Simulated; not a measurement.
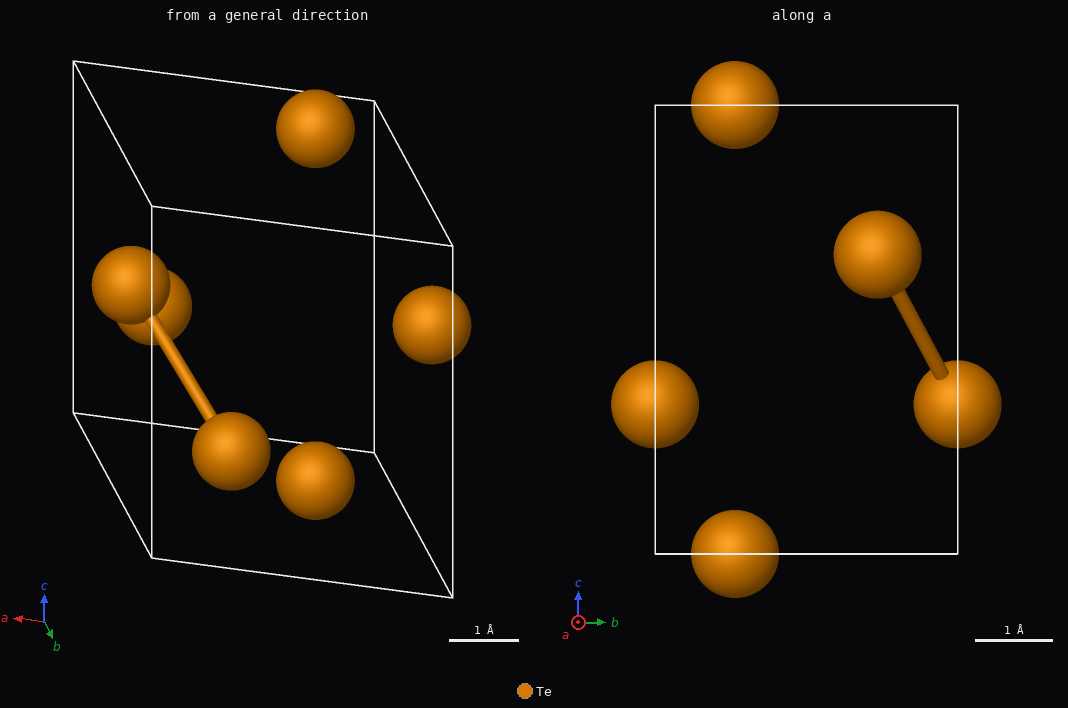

Drawn in the ball-and-stick manner and seen from a general direction and along the a axis. The edges of the conventional unit cell are marked.

Treated as bonds: Te–Te up to 3.20 Å (cut-off distances).

**Determine the atoms per cell.**

3 (tellurium), counting shared atoms by their share.

**What lattice type does the structure have?**

Primitive hexagonal lattice; the crystal system is trigonal.

**Which of the 230 space groups is it?**

P3_121 (No. 152), with Te on 3a.

**Describe the bonded network.**

The bonds build Te chains along [001].

The structure comes from a structure as deposited in the Crystallography Open Database. Later steps of the study changed the cell or its atoms. A calculation with the program used it as input.

Time and hardware: the run behind this (3 atoms in its input, 3 SCF iterations) took 66 s (wall time) on one thread of Arm Neoverse V2, with a peak memory of 0.46 GiB. The host was shared, so the time is rough. The program was a development build.
